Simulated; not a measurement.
## ZrO₂: single-point calculation

ZrO₂ (P1, 6 atoms in the cell), computed with DFT PBE, scalar-relativistic, plane waves, PAW, no spin polarisation.

The structure derives from an entry of the Crystallography Open Database. It belongs to a series of runs on one base structure; here: all atoms moved at random, sigma 0.1 A a component, cell strained at random, sigma 0.1. Figures and captions count atoms from 1; the log counts them from 0 in places.

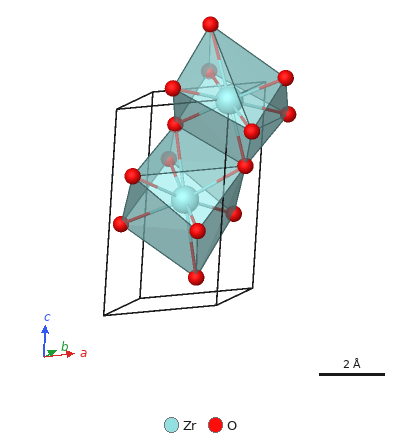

**Figure 1.** The structure as given in the input (polyhedral view of the cell of the calculation, seen slightly off an axis; polyhedra are completed across the faces of the cell). An atom can appear more than once, as a periodic image.

Results in brief

| quantity | value |
| --- | --- |
| outcome | converged |
| space group (tolerance 0.01 Å) | P1 (1) |
| electrons treated | 48 |
| free energy | −10644.7859 eV |
| Fermi energy | 12.383 eV |
| gap on the k-point mesh | 1.28 eV |
| pressure | −5.96 GPa |
| largest force (length of the vector) | 2.953 eV/Å |
| hardware | 2 threads of AMD EPYC (Zen 5), 32 GiB of memory available, shared host |
| wall time | 5.4 s (CPU time 11 s) |
| peak memory | 0.55 GiB |

Input
```yaml
crystal:
  lattice:
    - [0.1000411296, -2.6612760428, -2.252492936]
    - [-2.7432636081, 0.2051251593, -2.3575769657]
    - [2.743359472, 2.9766239959, -4.9203749546]
  atoms:
    - { symbol: Zr, position: [-0.0141840982, 0.0490926563, -0.0107939131] }
    - { symbol: Zr, position: [0.5038379704, 0.5002758159, 0.4953295403] }
    - { symbol: O, position: [0.1672028415, 0.0430549121, 0.6633934032] }
    - { symbol: O, position: [0.5854002487, 0.6982137333, 0.0969606819] }
    - { symbol: O, position: [0.4252694036, 0.3438171107, 0.8755494002] }
    - { symbol: O, position: [0.8324736339, 0.8655457717, 0.3795608875] }
basis:
  ecutwfc: 420
kpoints:
  mp_grid: { grid: [6, 6, 8] }
hamiltonian:
  xc: pbe
scf:
  occupations: { method: gaussian, width: 0.05 }
output:
  forces: true
  stress: true
  eigenvalues: true
```

Launched with:
```bash
dft run input.yaml --threads 2 --pin off --max-ram 5120MiB --backend cpu --events-out ev --progress --plain --runs-dir out
```

Log
```
Engine: dft, x86_64-unknown-linux-gnu
Pseudopotentials: kind: paw
Pseudopotential: Zr, paw, valence charge 12, recommended cutoff 420 eV (normal), Zr.paw
Pseudopotential: O, paw, valence charge 6, recommended cutoff 420 eV (normal), O.paw
Functional definition: PBE
  parameter kappa = 0.804
  parameter beta = 0.06672455060314922
  exchange = pbe_x(kappa = kappa, mu = beta*pi^2/3)
  correlation = pbe_c(beta = beta)
Crystal: 6 atoms, lattice volume = 73.396 Å³
Basis set: ecut = 420 eV, 1433 PW (Γ), exchange–correlation on 48×50×90 points (8 copies of the dense FFT grid, shifted against one another)
Bands: 30, of which v1, the nominal top of the filled ones, is band 24 counted from 1 (23 counted from 0)
Symmetry: 1 space group operations
Space group: P1 (ITA 1), of the structure as read, at distance tolerance 4.2e-5 Å
k-points: 148 of 288 (time reversal used)
Non-local potential: Zr, projectors of the file, l = 0: 3, l = 1: 2, l = 2: 2, l = 3: 2
Non-local potential: O, projectors of the file, l = 0: 2, l = 1: 2, l = 2: 1
PAW form: soft (Blöchl's): semilocal exchange-correlation on the pseudo side does not see the compensation charge
PAW one-centre angular grid: Zr, 590 points (default); XC on 64 Gauss nodes
PAW one-centre angular grid: O, 110 points (default); XC on 64 Gauss nodes
Initial density: superposition of atomic densities (neutral atoms: chi_scale 0, normalization atom), corrected by the library's trained network
Initial wavefunctions: pseudopotential atomic-orbital guess
Functional: x = pbe(κ = 0.804, μ = 0.2195149727645171), c = pbe(β = 0.06672455060314922)
SCF iter   1: F=—  HF=-10644.790275 eV  |F-HF|=—  |Δ(HF+E_count)|=         —  Δρ=5.77e-3  dr2=2.57e-2  ethr=1.77e-3  ⟨swp⟩=4.9  Hψ=17851  notcnv=0
preconditioner: auto → Resta (q_TF=auto, 2.542 Å⁻¹)  ε∞=4.4  [insulator: Δε(μ)=1.407 eV  Ē_g=15.703 eV  σ=0.050 eV  W_gap=1.00  n_scr=22 (ndim 8)  ℏωp=28.8 eV  f_vac=0.027  D(μ)=0.00/eV (n_scr^D=0)  ε∞_Penn≈4.4]
SCF iter   2: F=—  HF=-10644.786084 eV  |F-HF|=—  |Δ(HF+E_count)|=   4.19e-3  Δρ=3.04e-3  dr2=3.71e-3  ethr=5.36e-5  ⟨swp⟩=2.4  Hψ=8010  notcnv=0  defer=206
SCF iter   3: F=—  HF=-10644.785729 eV  |F-HF|=—  |Δ(HF+E_count)|=   3.55e-4  Δρ=1.33e-3  dr2=1.09e-3  ethr=7.73e-6  ⟨swp⟩=2.0  Hψ=6206  notcnv=0  defer=68
automatic band count: iteration 3 solves 29 bands in place of 30: the levels show a gap, and the empty bands left out lie too high to hold charge; the band table lists the bands solved (type scf.n_extra_bands for more)
SCF iter   4: F=—  HF=-10644.785868 eV  |F-HF|=—  |Δ(HF+E_count)|=   1.40e-4  Δρ=5.81e-4  dr2=2.24e-4  ethr=2.27e-6  ⟨swp⟩=2.2  Hψ=5906  notcnv=0  defer=68
SCF iter   5: F=—  HF=-10644.785899 eV  |F-HF|=—  |Δ(HF+E_count)|=   3.04e-5  Δρ=1.95e-4  dr2=3.41e-5  ethr=4.66e-7  ⟨swp⟩=2.0  Hψ=6229  notcnv=0  defer=68
SCF iter   6: F=—  HF=-10644.785919 eV  |F-HF|=—  |Δ(HF+E_count)|=   1.98e-5  Δρ=4.48e-5  dr2=2.01e-6  ethr=7.10e-8  ⟨swp⟩=2.0  Hψ=5986  notcnv=0  defer=68
SCF iter   7: F=—  HF=-10644.785921 eV  |F-HF|=—  |Δ(HF+E_count)|=   2.67e-6  Δρ=2.70e-5  dr2=5.11e-7  ethr=4.18e-9  ⟨swp⟩=2.0  Hψ=6200  notcnv=0  defer=68
SCF iter   8: F=—  HF=-10644.785921 eV  |F-HF|=—  |Δ(HF+E_count)|=   1.12e-7  Δρ=1.44e-5  dr2=1.38e-7  ethr=1.07e-9  ⟨swp⟩=2.0  Hψ=6297  notcnv=0  defer=68
SCF iter   9: F=-10644.785921 eV  HF=-10644.785921 eV  |F-HF|=2.30e-9  |Δ(HF+E_count)|=   2.00e-8  Δρ=3.56e-6  dr2=9.96e-9  ethr=2.08e-10  ⟨swp⟩=5.9  Hψ=14556  notcnv=0
SCF 1 converged in 9 iterations: F = -10644.785921 eV  dr2 = 9.96e-9
  greatest PAW one-centre occupation: 0.995 electrons in one spin orbital (limit 2), on the Zr atom at site 0 (counted from 0), in its partial waves of l = 0
```

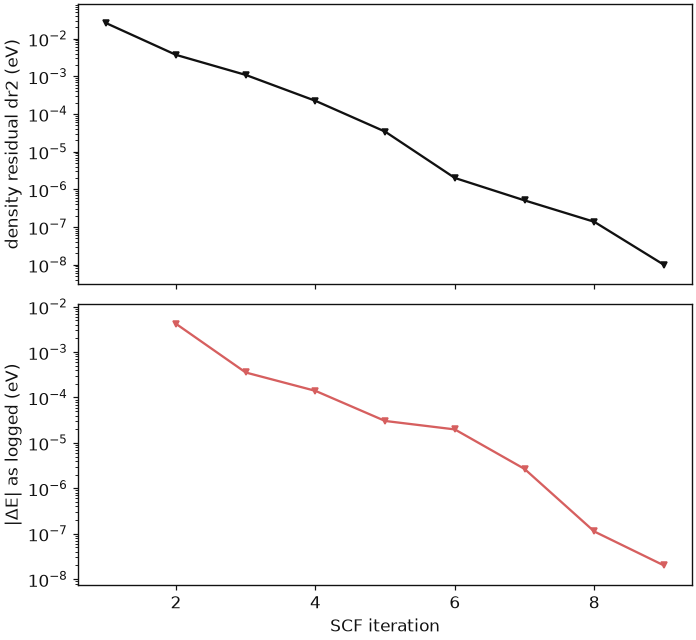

**Figure 2.** Convergence of the self-consistent field: density residual dr2 and size of the energy change against the SCF iteration. The residual falls at every step.

```
SCF converged after 9 iterations
Free energy (F): -10644.785921 eV
Harris-Foulkes:  -10644.785921 eV  (|F-HF|=2.30e-9)
Internal energy: -10644.785921 eV  (E = F + TS)
E sigma→0 (E₀):  -10644.785921 eV
Fermi energy:    12.383199 eV
--- Per-component energies (eV) ---
  E_band       = -195.874237
  E_kinetic    = 1364.801659
  E_local      = -2527.536742  (includes V_loc(G=0)·N_el)
  E_nonlocal   = 343.417517
  E_hartree    = 841.627228
  E_xc         = -620.468072
  E_vxc        = -760.971918  (∫ρ·V_xc dr)
  E_paw        = -6536.746603  (= ΣΔE_a)
  E_vpaw       = -298.848440  (= ΣTr[D̂ρ^β])
  E_aug_tail   = 0.009867  (compensation charges beyond the density's cutoff)
  E_ewald      = -3509.890774
  E_smearing   = -0.000000  (= −TS)
  E_closure    = 0.000000  (closes the sum)
  Σ components = -10644.785921   (vs F -10644.785921, Δ=0.00e0)
--- Forces (eV/Å), atoms counted from 1 ---
  atom   1  Zr     0.04222011    -0.22863464     0.05696338
  atom   2  Zr     0.79821033     1.54335909    -0.67814836
  atom   3  O     -1.83757692    -0.64918862     2.21814755
  atom   4  O      2.58128615     0.01478760    -0.69738817
  atom   5  O     -1.83038871     0.13373605     0.77087738
  atom   6  O      0.24620612    -0.81406514    -1.67045464
  max |Σ_I F_I| component: 4.29e-5 eV/Å
--- Stress (GPa, compression-positive) ---
      -18.017365       2.264288       1.495343
        2.264288     -24.083582       4.547944
        1.495343       4.547944      24.214104
  P = ⅓ Tr σ = -5.9623 GPa (-59.623 kbar)
--- Band table (eV; the first three rows and the last of 148) ---
  k-point 0: bands = ["-38.5394", "-37.2929", "-16.5250", "-16.4663", "-16.3685", "-15.5096", "-15.2803", "-15.1487", "-7.2982", "-6.3451", "-5.5513", "-4.5216", "5.6313", "5.9298", "6.0640", "6.4702", "6.9395", "8.1697", "8.3578", "8.7078", "9.1190", "9.4473", "10.0933", "11.3008", "13.0611", "13.3887", "14.3564", "14.6486", "15.1186"]
  k-point 1: bands = ["-38.5394", "-37.2929", "-16.5205", "-16.4661", "-16.3685", "-15.5163", "-15.2804", "-15.1489", "-7.2605", "-6.3722", "-5.5514", "-4.5404", "5.6829", "5.9691", "6.0835", "6.4847", "6.9083", "8.0862", "8.3154", "8.7062", "9.1702", "9.4280", "10.0513", "11.2479", "13.0957", "13.4349", "14.3819", "14.6614", "15.1779"]
  k-point 2: bands = ["-38.5393", "-37.2930", "-16.5094", "-16.4656", "-16.3684", "-15.5328", "-15.2806", "-15.1493", "-7.1542", "-6.4558", "-5.5468", "-4.5874", "5.8030", "6.0762", "6.1541", "6.5255", "6.8151", "7.8681", "8.2452", "8.6926", "9.1742", "9.4765", "9.9668", "11.1077", "13.1818", "13.5438", "14.3929", "14.7404", "15.3261"]
  k-point 147: bands = ["-38.5083", "-37.2563", "-16.8748", "-16.4822", "-16.4006", "-15.7632", "-15.4439", "-15.3550", "-6.4439", "-5.9205", "-5.7022", "-4.8423", "6.0726", "6.1814", "6.7140", "6.9328", "7.0415", "7.4847", "8.1643", "8.8348", "9.0487", "9.9227", "10.1226", "11.0476", "13.5509", "14.4791", "14.5668", "15.5012", "15.5516"]
```

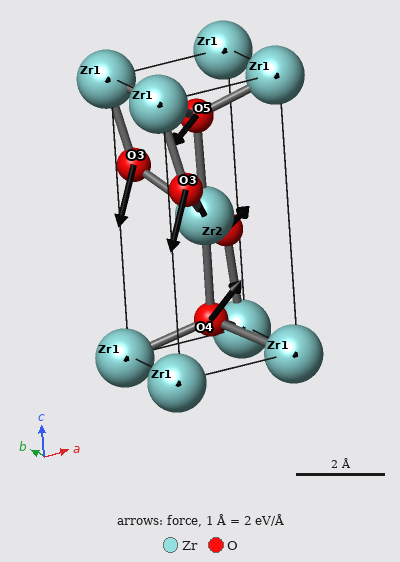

**Figure 3.** Forces on the atoms as black arrows (ball-and-stick view of the cell of the calculation, seen slightly off an axis; atoms are numbered from 1 in the order of the input). The largest act on O3 (2.95 eV/Å); O4 (2.67 eV/Å); O5 (1.99 eV/Å); O6 (1.87 eV/Å), among others. The geometry is not a stationary point of this energy.

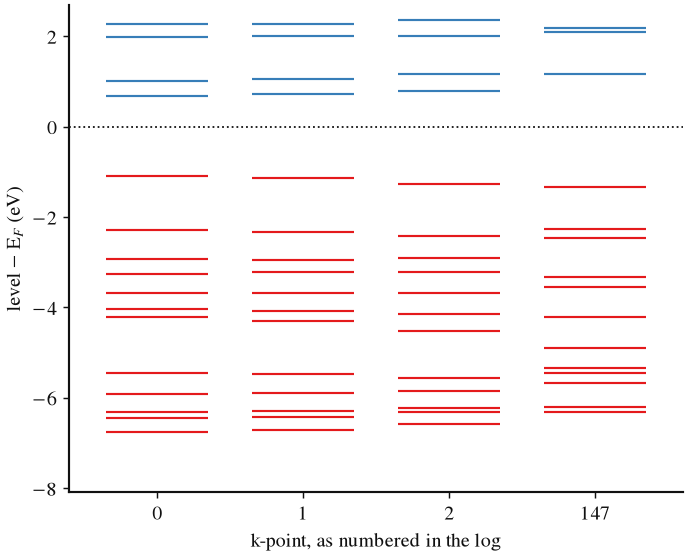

**Figure 4.** Kohn–Sham levels near the Fermi level (dotted) at the few k-points that the log prints; levels within 0.02 eV of each other stand side by side. Among these points the highest filled and lowest empty levels are 1.76 eV apart; the gap on the full mesh, 1.28 eV, has an edge at a point that isn't printed.
